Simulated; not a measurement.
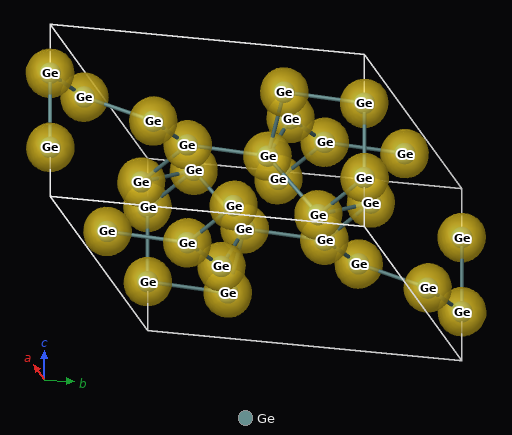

Figure. Ge. Isosurface of the valence charge density (pseudo) at 1 e/Å³ (yellow), seen at an oblique angle. Sticks mark near contacts.

Space group R-3; a cell that goes back to a database of computed crystals (as listed there, or changed since), not necessarily the ambient phase.

The calculation used DFT PBEsol, scalar-relativistic, plane waves, PAW.

Input file:

```
crystal:
  lattice:
    - [5.0124018495, 2.8939115571, 1.9886385167]
    - [-5.0124018495, 2.8939115571, 1.9886385167]
    - [0.0, -5.7878231142, 1.9886385167]
  atoms:
    - { symbol: Ge, position: [0.714481, 0.714481, 0.714481] }
    - { symbol: Ge, position: [0.285519, 0.285519, 0.285519] }
    - { symbol: Ge, position: [0.02693, 0.721767, 0.530053] }
    - { symbol: Ge, position: [0.530053, 0.02693, 0.721767] }
    - { symbol: Ge, position: [0.721767, 0.530053, 0.02693] }
    - { symbol: Ge, position: [0.97307, 0.278233, 0.469947] }
    - { symbol: Ge, position: [0.469947, 0.97307, 0.278233] }
    - { symbol: Ge, position: [0.278233, 0.469947, 0.97307] }
basis:
  ecutwfc: 420
kpoints:
  mp_grid: { grid: [6, 6, 6] }
hamiltonian:
  xc: pbesol
scf:
  occupations: { method: gaussian, width: 0.1 }
output:
  forces: true
  stress: true
  eigenvalues: true
  write_density: true
  write_potential: true
  elf: true
  volumetric_format: npy
relax:
  adjacent_minimum: "off"
  f_tol: 0.005
  max_steps: 80
  cell: { stress_tol: 0.05 }
```

Run with:

```sh
dft run input.yaml --threads 2 --pin off --max-ram 5120MiB --backend cpu --events-out ev --progress --plain --runs-dir out
```

Below, planes, directions and counts refer to the conventional cell (a = 9.85 Å, b = 9.85 Å, c = 5.86 Å, α = 90.00°, β = 90.00°, γ = 120.00°).

The fields are those of the run's last geometry, not of the input's.

What does this surface tell about the bonding?

Answer. At this value the density breaks into separate islands; it holds about 70 % of the electrons treated as valence (semicore included). It bridges none of the near contacts. It is pinched off along the sampled Ge–Ge (2.48 Å) and Ge–Ge (2.53 Å) contacts. On the grid the lowest density along these lines, outside the cores, is 0.47 e/Å³ (Ge–Ge, 2.48 Å) and 0.44 e/Å³ (Ge–Ge, 2.53 Å).

Does the calculation make it a metal, or give it a gap?

Answer. It is metallic or semimetallic at this level of theory: no gap opens.

A run of the PBEsol cell relaxation behind this (8 atoms in its input) took 88 s of wall time on 2 threads of Intel Xeon Platinum 8488C (Sapphire Rapids), with a peak memory of 0.77 GiB. The host was shared with other jobs. The program was a development build.
